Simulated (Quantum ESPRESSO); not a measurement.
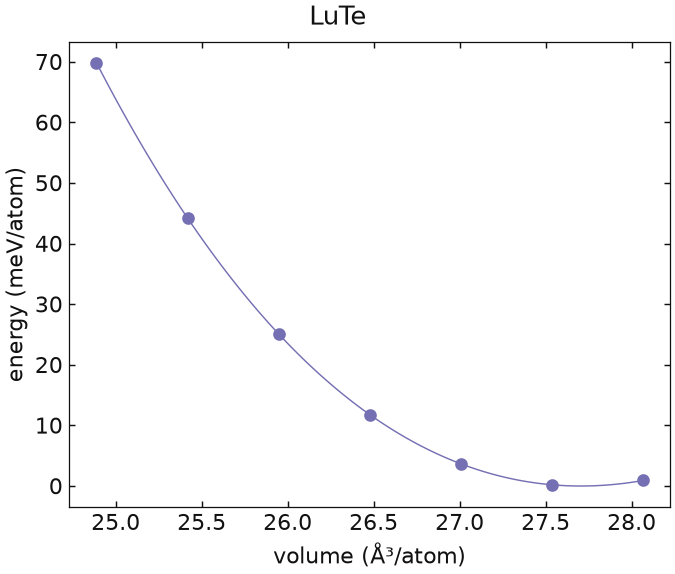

Plotted: energy against volume for LuTe, space group Fm-3m (No. 225).

Cell as given: a = 4.215 Å, b = 4.215 Å, c = 4.215 Å, α = 60.00°, β = 60.00°, γ = 60.00°; 2 atoms.

Calculation (Quantum ESPRESSO 7.5): plane-wave DFT, no spin polarisation; energies at scaled volumes of the given cell, shape and fractions fixed, counted from the fit's minimum, third-order Birch-Murnaghan fit. Level: PBE.

- k mesh: 8×8×8
- occupations: Fermi–Dirac
- smearing width: 0.05 eV
- potentials: SSSP 1.3 efficiency PBE
- wave cutoff: 748.3 eV
- density cutoff: 5987 eV

This calculation gives: equilibrium volume 27.70 Å³/atom and bulk modulus 63.6 GPa.

Now Te is replaced by N on all its sites, which gives LuN in the same structure. The second calculation uses wave cutoff 816.342 eV and k mesh 10×10×10. Predict the effect.

The equilibrium volume falls from 27.70 to 13.53 Å³/atom (−51 %) and the bulk modulus rises from 63.6 to 170.4 GPa (+168 %).

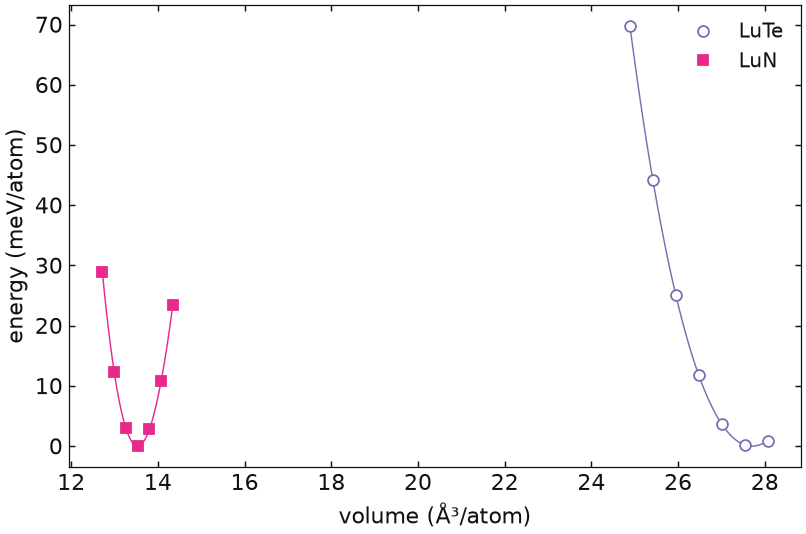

The two results together.

V0 and the bulk modulus come from third-order Birch–Murnaghan fits.

Of two timed runs behind this (PBE equation of state; inputs of 2 atoms), the shorter took 5.8 min of wall time and the longer 7.7 min, on one thread of Arm Neoverse V1. Launch command: `OMP_NUM_THREADS=1 pw.x -in pw.in > pw.out`. The hosts were shared, so the times are rough.
